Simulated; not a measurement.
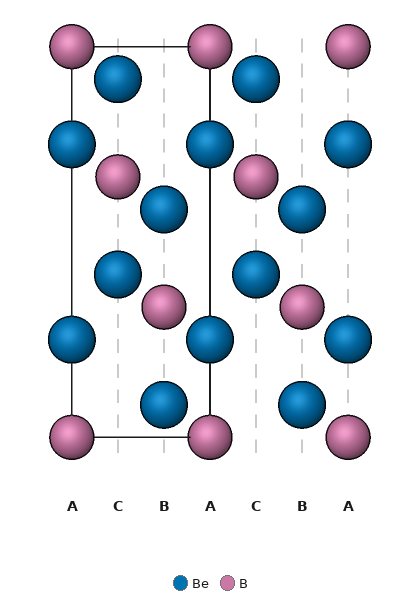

The picture looks along a close-packed row of the hexagonal mesh; [111] points upwards. The dashed lines mark the three columns A (0, 0), B (1/3, 2/3) and C (2/3, 1/3). The box is the hexagonal cell of the face-centred cubic lattice. The sequence starts with the first layer at or above the cell's origin.

Be2B (space group Fm-3m, No. 225): coordinates from a relaxation with the program, DFT PBE, scalar-relativistic, plane waves, PAW.

### List the layers of one repeat.

B(A) – Be(B) – Be(A) – B(B) – Be(C) – Be(B) – B(C) – Be(A) – Be(C) (nine layers in 7.91 Å).

### How are the B layers alone stacked?

B layers alone: ABC, the cubic close-packed type.

### Which positions between or in the B layers do the other atoms fill?

Be: six tetrahedral sites (per hexagonal cell).

Heights of the layers:

| layer | atoms (column) | height (Å) | to next (Å) |
| --- | --- | --- | --- |
| 1 | B(A) | 0.00 | 0.66 |
| 2 | Be(B) | 0.66 | 1.32 |
| 3 | Be(A) | 1.98 | 0.66 |
| 4 | B(B) | 2.64 | 0.66 |
| 5 | Be(C) | 3.30 | 1.32 |
| 6 | Be(B) | 4.62 | 0.66 |
| 7 | B(C) | 5.28 | 0.66 |
| 8 | Be(A) | 5.94 | 1.32 |
| 9 | Be(C) | 7.25 | 0.66 |

A run of the PBE cell relaxation behind this (3 atoms in its input) took 12 s of wall time on 2 threads of Intel Xeon at 2.5 GHz (Skylake/Cascade Lake), with a peak memory of 0.36 GiB. The command was `dft run input.yaml --threads 2 --pin off --max-ram 4096MiB --backend cpu --events-out ev --progress --plain --runs-dir out`. The host was shared with other jobs. The program was a development build.
